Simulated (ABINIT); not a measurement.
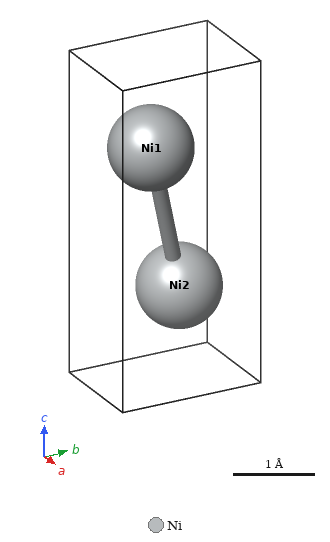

The structure as given in the input (ball-and-stick view of the cell of the calculation, seen slightly off an axis; atoms are numbered from 1 in the order of the input). An atom can appear more than once, as a periodic image.

Single-point calculation of Ni

Ni (P6₃/mmc, 2 atoms in the cell), computed with Kohn-Sham DFT of a periodic cell, LDA, PseudoDojo NC SR LDA v0.4.1 standard, spin-polarised (ABINIT 10.8.3).

The structure derives from a Materials Project entry.

Input
```
pp_dirpath "./"
pseudos "Ni.upf"

acell 3*1.0
rprim
     4.6260928237     0.0000000000     0.0000000000
    -2.3130464118     4.0063139057     0.0000000000
     0.0000000000     0.0000000000     7.6964908656
ntypat 1
znucl 28
natom 2
typat 1 1
xred
     0.6666666667     0.3333333333     0.7500000000
     0.3333333333     0.6666666667     0.2500000000

ecut 46.0

kptopt 1
ngkpt 9 9 5
nshiftk 1
shiftk 0.0 0.0 0.0

ixc 7

nband 23
occopt 3
tsmear 0.05 eV

nsppol 2
spinat
     0.0000000000     0.0000000000     1.0000000000
     0.0000000000     0.0000000000     1.0000000000

nstep 100
tolvrs 1.0e-10

iomode 3
prtwf 0
prtden 0
prteig 0
prtebands 0
```

Run on 4 threads of Arm Neoverse V1, 24 GiB of memory available, shared host.

Launch command:
```bash
mpirun --bind-to none -np 4 abinit run.abi > log 2>&1
```

Output
```
.Version 10.8.3 of ABINIT
 Symmetries : space group P6_3/m m c (#194); Bravais hP (primitive hexag.)
================================================================================
 Values of the parameters that define the memory need of the present run
     intxc =       0    ionmov =       0      iscf =       7    lmnmax =       6
     lnmax =       6     mgfft =      48  mpssoang =       3    mqgrid =    3001
     natom =       2  nloc_mem =       1    nspden =       2   nspinor =       1
    nsppol =       2      nsym =      24    n1xccc =    2501    ntypat =       1
    occopt =       3   xclevel =       1
       mpw =        2141          nfft =       43200          nkpt =          36
================================================================================
================================================================================

--------------------------------------------------------------------------------
------------- Echo of variables that govern the present computation ------------
--------------------------------------------------------------------------------
 -outvars: echo values of preprocessed input variables --------
            acell      1.0000000000E+00  1.0000000000E+00  1.0000000000E+00 Bohr
              amu      5.86900000E+01
             ecut      4.60000000E+01 Hartree
              ixc           7
         kptrlatt        9    0    0      0    9    0      0    0    5
          kptrlen      3.84824543E+01
            natom           2
            nband          23
            ngfft          30      30      48
             nkpt          36
           nspden           2
           nsppol           2
            nstep         100
             nsym          24
           ntypat           1
           occopt           3
           prtden           0
        prtebands           0
           prteig           0
            prtwf           0
            rprim      4.6260928237E+00  0.0000000000E+00  0.0000000000E+00
                      -2.3130464118E+00  4.0063139057E+00  0.0000000000E+00
                       0.0000000000E+00  0.0000000000E+00  7.6964908656E+00
          spgroup         194
           spinat      0.0000000000E+00  0.0000000000E+00  1.0000000000E+00
                       0.0000000000E+00  0.0000000000E+00  1.0000000000E+00
           tolvrs      1.00000000E-10
           tsmear      1.83746611E-03 Hartree
            typat      1  1
           xangst      1.2240114481E+00  7.0668333906E-01  3.0546056754E+00
                       1.7639238064E-11  1.4133666781E+00  1.0182018918E+00
            xcart      2.3130464119E+00  1.3354379686E+00  5.7723681492E+00
                       3.3333329011E-11  2.6708759371E+00  1.9241227164E+00
             xred      6.6666666667E-01  3.3333333333E-01  7.5000000000E-01
                       3.3333333333E-01  6.6666666667E-01  2.5000000000E-01
            znucl       28.00000

================================================================================

 chkinp: Checking input parameters for consistency.

================================================================================
== DATASET  1 ==================================================================

--- !DatasetInfo
iteration_state: {dtset: 1, }
dimensions: {natom: 2, nkpt: 36, mband: 23, nsppol: 2, nspinor: 1, nspden: 2, mpw: 2141, }
cutoff_energies: {ecut:  46.0, pawecutdg:  -1.0, }
electrons: {nelect:   3.60000000E+01, charge:   0.00000000E+00, occopt:   3.00000000E+00, tsmear:   1.83746611E-03, }
meta: {optdriver: 0, ionmov: 0, optcell: 0, iscf: 7, paral_kgb: 0, }
...

 Exchange-correlation functional for the present dataset will be:
  LDA: Perdew-Wang 92 LSD fit to Ceperley-Alder data - ixc=7
  J.P.Perdew and Y.Wang, PRB 45, 13244 (1992)

 Real(R)+Recip(G) space primitive vectors, cartesian coordinates (Bohr,Bohr^-1):
 R(1)=  4.6260928  0.0000000  0.0000000  G(1)=  0.2161651  0.1248030  0.0000000
 R(2)= -2.3130464  4.0063139  0.0000000  G(2)=  0.0000000  0.2496060  0.0000000
 R(3)=  0.0000000  0.0000000  7.6964909  G(3)=  0.0000000  0.0000000  0.1299293
 Unit cell volume ucvol=  1.4264353E+02 bohr^3
 Angles (23,13,12)=  9.00000000E+01  9.00000000E+01  1.20000000E+02 degrees

 getcut: wavevector=  0.0000  0.0000  0.0000  ngfft=  30  30  48
         ecut(hartree)=     46.000   => boxcut(ratio)=   2.04270

--- Pseudopotential description ------------------------------------------------
- pspini: atom type   1  psp file is ./Ni.upf
12 -1012 2 -1 1340                            pspcod,pspxc,lmax,lloc,mmax
     nproj     2     2     2

   1.41673034E+03                                ecore*ucvol(ha*bohr**3)
--------------------------------------------------------------------------------

================================================================================

--- !BeginCycle
iteration_state: {dtset: 1, }
solver: {iscf: 7, nstep: 100, nline: 4, wfoptalg: 0, }
tolerances: {tolvrs: 1.00E-10, }
...

     iter   Etot(hartree)      deltaE(h)  residm     vres2   difmagsph maxmagsph
 ETOT  1  -334.88815015202    -3.349E+02 4.493E-01 3.218E+01 3.988E-01 3.988E-01
 ETOT  2  -335.26986572276    -3.817E-01 3.061E-02 3.331E+02 1.134E-01 5.123E-01
 ETOT  3  -335.32573300655    -5.587E-02 7.158E-03 3.147E+01 1.629E-02 5.286E-01
 ETOT  4  -335.33015522068    -4.422E-03 2.590E-03 5.940E+00 1.603E-02 5.446E-01
 ETOT  5  -335.33124019782    -1.085E-03 7.332E-04 8.341E-03 1.747E-02 5.621E-01
 ETOT  6  -335.33124604231    -5.844E-06 9.416E-04 8.783E-03 6.962E-03 5.690E-01
 ETOT  7  -335.33124805068    -2.008E-06 4.305E-04 1.622E-03 2.148E-03 5.712E-01
 ETOT  8  -335.33124838908    -3.384E-07 3.866E-04 5.432E-07 7.475E-04 5.719E-01
 ETOT  9  -335.33124838932    -2.457E-10 2.859E-04 4.523E-08 2.570E-05 5.719E-01
 ETOT 10  -335.33124838933    -8.470E-12 1.562E-04 6.778E-10 4.801E-06 5.719E-01
 ETOT 11  -335.33124838933    -1.421E-12 1.860E-04 8.779E-12 8.385E-08 5.719E-01

 At SCF step   11       vres2   =  8.78E-12 < tolvrs=  1.00E-10 =>converged.

 Cartesian components of stress tensor (hartree/bohr^3)
  sigma(1 1)=  3.95816129E-04  sigma(3 2)=  0.00000000E+00
  sigma(2 2)=  3.95816125E-04  sigma(3 1)=  0.00000000E+00
  sigma(3 3)=  4.54743123E-04  sigma(2 1)= -8.73920470E-13

--- !ResultsGS
iteration_state: {dtset: 1, }
comment   : Summary of ground state results
lattice_vectors:
- [  4.6260928,   0.0000000,   0.0000000, ]
- [ -2.3130464,   4.0063139,   0.0000000, ]
- [  0.0000000,   0.0000000,   7.6964909, ]
lattice_lengths: [   4.62609,    4.62609,    7.69649, ]
lattice_angles: [ 90.000,  90.000, 120.000, ] # degrees, (23, 13, 12)
lattice_volume:   1.4264353E+02
convergence: {deltae: -1.421E-12, res2:  8.779E-12, residm:  1.860E-04, diffor: null, }
etotal    :  -3.35331248E+02
entropy   :   0.00000000E+00
fermie    :   4.16048914E-01
cartesian_stress_tensor: # hartree/bohr^3
- [  3.95816129E-04,  -8.73920470E-13,   0.00000000E+00, ]
- [ -8.73920470E-13,   3.95816125E-04,   0.00000000E+00, ]
- [  0.00000000E+00,   0.00000000E+00,   4.54743123E-04, ]
pressure_GPa:  -1.2223E+01
xred      :
- [  6.6667E-01,   3.3333E-01,   7.5000E-01, Ni]
- [  3.3333E-01,   6.6667E-01,   2.5000E-01, Ni]
cartesian_forces: # hartree/bohr
- [ -0.00000000E+00,  -0.00000000E+00,  -0.00000000E+00, ]
- [ -0.00000000E+00,  -0.00000000E+00,  -0.00000000E+00, ]
force_length_stats: {min:   0.00000000E+00, max:   0.00000000E+00, mean:   0.00000000E+00, }
...

 Integrated electronic and magnetization densities in atomic spheres:
 ------------------------------------------------------------------------------------------------------------
 Radius=ratsph(iatom), smearing ratsm=  0.0000. Diff(up-dn)=approximate z local magnetic moment.
    Atom    Radius    up_density   dn_density  Total(up+dn)  Diff(up-dn)
    1 Ni   2.00000     8.477562     7.905616     16.383178     0.571946
    2 Ni   2.00000     8.477562     7.905616     16.383178     0.571946
 ------------------------------------------------------------------------------------------------------------
  Sum:                16.955124    15.811232     32.766357     1.143892
 Total magnetization (from the atomic spheres):                1.143892
 Total magnetization (exact up - dn):                          1.076283

================================================================================

 ----iterations are completed or convergence reached----

 Mean square residual over all n,k,spin=   32.256E-08; max=  18.596E-05
 reduced coordinates (array xred) for    2 atoms
       0.666666666667      0.333333333333      0.750000000000
       0.333333333333      0.666666666667      0.250000000000
 rms dE/dt=  0.0000E+00; max dE/dt=  0.0000E+00; dE/dt below (all hartree)
    1       0.000000000000      0.000000000000      0.000000000000
    2       0.000000000000      0.000000000000      0.000000000000

 cartesian coordinates (angstrom) at end:
    1      1.22401144809041     0.70668333906065     3.05460567542669
    2      0.00000000001764     1.41336667812131     1.01820189180890

 cartesian forces (hartree/bohr) at end:
    1     -0.00000000000000    -0.00000000000000    -0.00000000000000
    2     -0.00000000000000    -0.00000000000000    -0.00000000000000
 frms,max,avg= 0.0000000E+00 0.0000000E+00   0.000E+00  0.000E+00  0.000E+00 h/b

 cartesian forces (eV/Angstrom) at end:
    1     -0.00000000000000    -0.00000000000000    -0.00000000000000
    2     -0.00000000000000    -0.00000000000000    -0.00000000000000
 frms,max,avg= 0.0000000E+00 0.0000000E+00   0.000E+00  0.000E+00  0.000E+00 e/A
 length scales=  1.000000000000  1.000000000000  1.000000000000 bohr
              =  0.529177210544  0.529177210544  0.529177210544 angstroms
 Fermi (or HOMO) energy (hartree) =   0.41605   Average Vxc (hartree)=  -0.53589
 Magnetization (Bohr magneton)=  1.07628274E+00
 Total spin up =  1.85381414E+01   Total spin down =  1.74618586E+01
 Eigenvalues (hartree) for nkpt=  36  k points, SPIN UP:
 kpt#   1, nband= 23, wtk=  0.00247, kpt=  0.0000  0.0000  0.0000 (reduced coord)
  -3.36067   -3.35931   -1.92324   -1.91747   -1.91747   -1.91628   -1.91628   -1.91450
   0.07445    0.23112    0.32396    0.32928    0.32928    0.33915    0.33915    0.35828
   0.35828    0.39331    0.39331    0.39449    0.62197    1.26204    1.33751
      occupation numbers for kpt#   1
   1.00000    1.00000    1.00000    1.00000    1.00000    1.00000    1.00000    1.00000
   1.00000    1.00000    1.00000    1.00000    1.00000    1.00000    1.00000    1.00000
   1.00000    1.00000    1.00000    0.99999    0.00000    0.00000    0.00000
 prteigrs : prtvol=0 or 1, do not print more k-points.

 Eigenvalues (hartree) for nkpt=  36  k points, SPIN DOWN:
 kpt#   1, nband= 23, wtk=  0.00247, kpt=  0.0000  0.0000  0.0000 (reduced coord)
  -3.33838   -3.33700   -1.90006   -1.89371   -1.89371   -1.89251   -1.89251   -1.89110
   0.07480    0.24315    0.34463    0.34995    0.34995    0.36038    0.36038    0.37969
   0.37969    0.39457    0.41594    0.41594    0.63453    1.26058    1.34112
      occupation numbers for kpt#   1
   1.00000    1.00000    1.00000    1.00000    1.00000    1.00000    1.00000    1.00000
   1.00000    1.00000    1.00000    1.00000    1.00000    1.00000    1.00000    1.00000
   1.00000    0.99999    0.51468    0.51468    0.00000    0.00000    0.00000
 prteigrs : prtvol=0 or 1, do not print more k-points.

--- !EnergyTerms
iteration_state     : {dtset: 1, }
comment             : Components of total free energy in Hartree
kinetic             :  1.57616640934774E+02
hartree             :  9.16707777240913E+01
xc                  : -4.23335957533249E+01
Ewald energy        : -2.25636198884234E+02
psp_core            :  9.93196357949681E+00
local_psp           : -2.73092233072669E+02
non_local_psp       : -5.34873718449659E+01
internal            : -3.35330017316832E+02
'-kT*entropy'       : -1.23107249959672E-03
total_energy        : -3.35331248389332E+02
total_energy_eV     : -9.12482812026910E+03
band_energy         : -2.97173015581638E+01
...

 Cartesian components of stress tensor (hartree/bohr^3)
  sigma(1 1)=  3.95816129E-04  sigma(3 2)=  0.00000000E+00
  sigma(2 2)=  3.95816125E-04  sigma(3 1)=  0.00000000E+00
  sigma(3 3)=  4.54743123E-04  sigma(2 1)= -8.73920470E-13

-Cartesian components of stress tensor (GPa)         [Pressure= -1.2223E+01 GPa]
- sigma(1 1)=  1.16453126E+01  sigma(3 2)=  0.00000000E+00
- sigma(2 2)=  1.16453124E+01  sigma(3 1)=  0.00000000E+00
- sigma(3 3)=  1.33790046E+01  sigma(2 1)= -2.57116279E-08

== END DATASET(S) ==============================================================
================================================================================

 -outvars: echo values of variables after computation  --------
            acell      1.0000000000E+00  1.0000000000E+00  1.0000000000E+00 Bohr
           etotal     -3.3533124839E+02
            fcart     -0.0000000000E+00 -0.0000000000E+00 -0.0000000000E+00
                      -0.0000000000E+00 -0.0000000000E+00 -0.0000000000E+00
            rprim      4.6260928237E+00  0.0000000000E+00  0.0000000000E+00
                      -2.3130464118E+00  4.0063139057E+00  0.0000000000E+00
                       0.0000000000E+00  0.0000000000E+00  7.6964908656E+00
           strten      3.9581612854E-04  3.9581612467E-04  4.5474312312E-04
                       0.0000000000E+00  0.0000000000E+00 -8.7392047045E-13
           xangst      1.2240114481E+00  7.0668333906E-01  3.0546056754E+00
                       1.7639238064E-11  1.4133666781E+00  1.0182018918E+00
             xred      6.6666666667E-01  3.3333333333E-01  7.5000000000E-01
                       3.3333333333E-01  6.6666666667E-01  2.5000000000E-01
 Calculation completed.
```

Summary

- outcome: converged
- space group (tolerance 0.01 Å): P6₃/mmc (194)
- electrons treated: 36
- free energy: −9124.8281 eV
- Fermi energy: 11.321 eV
- gap on the k-point mesh: none (metallic)
- net moment of the cell: 1.08 μB
- pressure: −12.22 GPa
- largest force (length of the vector): under 0.001 eV/Å
- wall time: 29 s (CPU time 1.9 min)
- peak memory: 0.32 GiB

Notes

The cell is under a tension of 12.2 GPa at this level, so it is not at its volume of zero pressure.
